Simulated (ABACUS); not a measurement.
# NaBi: 7 runs along one coordinate

System: NaBi (P4/mmm, 2 atoms in the cell).
Method: Kohn-Sham DFT of a periodic cell, PBE, PseudoDojo NC SR 0.4.1 PBE standard, no spin polarisation (ABACUS 3.10.1).

The 7 runs differ only in the geometry, by an even scaling of the cell at fixed fractional positions. The structure derives from a Materials Project entry.

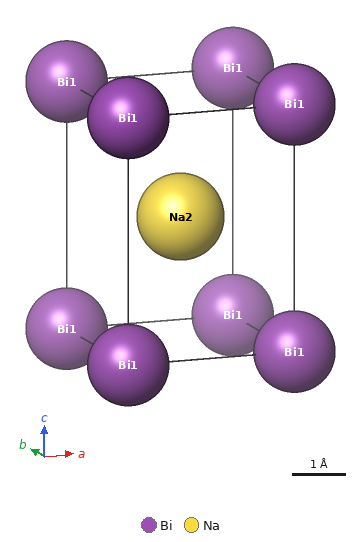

Figure 1. The structure of run 4 (spheres-only view of the cell of the calculation, seen slightly off an axis; atoms are numbered from 1 in the order of the input).

**Input file of run 4**
```
INPUT_PARAMETERS
suffix              NaBi
calculation         scf
basis_type          pw
pseudo_dir          ./
symmetry            1
dft_functional      pbe
ecutwfc             89
pseudo_rcut         10
nspin               1
nbands              16
ks_solver           dav
smearing_method     fd
smearing_sigma      0.00367493
scf_thr             1e-08
scf_nmax            100
mixing_type         broyden
mixing_beta         0.7
cal_force           1
cal_stress          1
kpar                4
```

**File STRU of run 4**
```
ATOMIC_SPECIES
Bi 208.9804 Bi.upf
Na 22.9898 Na.upf

LATTICE_CONSTANT
1.8897261246

LATTICE_VECTORS
3.4052036200 0.0000000000 0.0000000000
0.0000000000 3.4052036200 0.0000000000
0.0000000000 0.0000000000 4.8671386200

ATOMIC_POSITIONS
Direct

Bi
0.0
1
0.0000000000 0.0000000000 0.0000000000 1 1 1

Na
0.0
1
0.5000000000 0.5000000000 0.5000000000 1 1 1
```

**File KPT of run 4**
```
K_POINTS
0
Gamma
8 8 6 0 0 0
```

Command:
```bash
OMP_NUM_THREADS=1 mpirun -np 4 abacus > log
```

Run 6 differs from it as follows:
```diff
-3.4052036200 0.0000000000 0.0000000000
-0.0000000000 3.4052036200 0.0000000000
-0.0000000000 0.0000000000 4.8671386200
+3.4500140695 0.0000000000 0.0000000000
+0.0000000000 3.4500140695 0.0000000000
+0.0000000000 0.0000000000 4.9311872625
```

**Results, with one run withheld**

| run | volume per atom (Å³) | free energy per atom, from the lowest run given (meV) | pressure (GPa) |
| --- | --- | --- | --- |
| 1 | 26.525 | 23.18 | 3.26 |
| 2 | 27.090 | 13.25 | 2.38 |
| 3 | 27.654 | 6.27 | 1.59 |
| 4 | 28.218 | 1.95 | 0.87 |
| 5 | 28.783 | 0.00 | 0.23 |
| 6 | 29.347 | ? | ? |
| 7 | 29.911 | 2.32 | −0.86 |

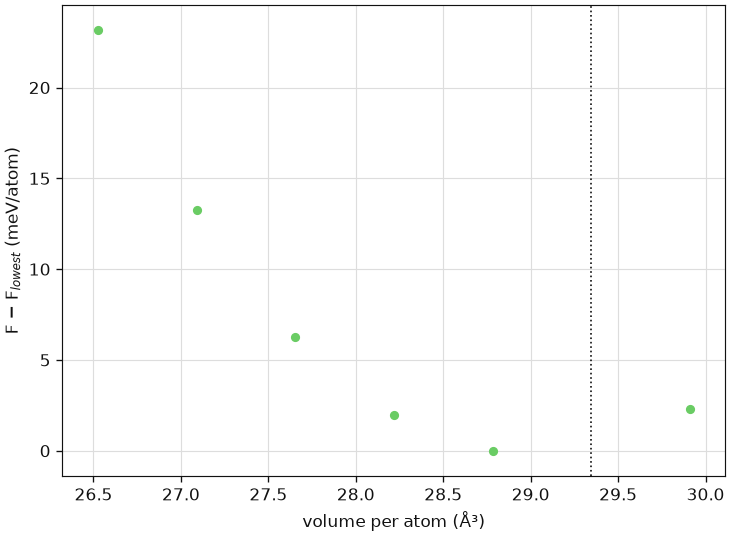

Figure 2. Free energy per atom of the runs given; the dotted line marks run 6.

What should run 6 give?

A cubic polynomial in V^(−2/3) (the Birch–Murnaghan form), fitted to the 6 runs given, misses them by under 0.01 meV per atom. With x = V^(−2/3) − 0.10847 Å⁻², it reads F = 3.3813 + 2791.5 x + 5.5185e+05 x² + 1.0461e+06 x³ (meV per atom). At run 6 it gives 0.20 meV per atom, and the run itself gives 0.20. The slope of the fit gives a pressure −dF/dV of −0.34 GPa there, and the run prints −0.35 GPa. The fit has its minimum at 29.008 Å³ per atom, where V d²F/dV² gives 30 GPa. Cell shape and fractional positions are held, so this is the stiffness under even scaling; the relaxed bulk modulus wasn't computed.

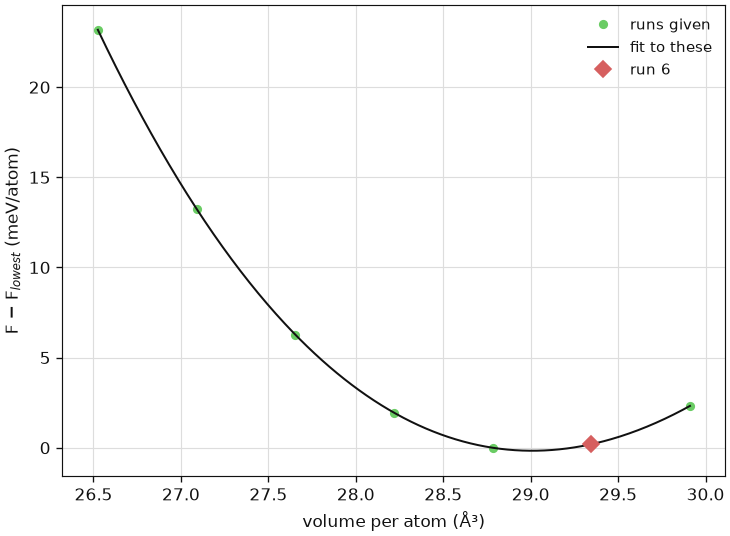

Figure 3. The fit and the withheld run.

**Some lines of the output (run 6)**
```
[...]
                          Volume (Bohr^3) = 396.086
                             Volume (A^3) = 58.6939
 E_Fermi        0.5283100157         7.1880265236
 E_Fermi        0.5333223645         7.2562230277
 E_Fermi        0.5358762219         7.2909700403
 E_Fermi        0.5357819860         7.2896878950
 E_Fermi        0.5357400860         7.2891178166
 E_KS(sigma->0) -255.5770491267      -3477.3041461491
 E_Fermi        0.5357088766         7.2886931904
 final etot is -3477.307908 eV
 EFERMI = 7.2886931904 eV
 TOTAL-PRESSURE: -3.452121 KBAR
 !FINAL_ETOT_IS -3477.3079079693293352 eV
```

Notes: Spin–orbit coupling is left out, which matters for Bi.

Timing: 7 timed runs behind this (PBE equation of state; inputs of 2 atoms) needed 17 to 20 s of wall time each (median 20 s), on 4 MPI ranks of Intel Xeon Platinum 8488C (Sapphire Rapids). The hosts were shared with other jobs, which can slow a run.
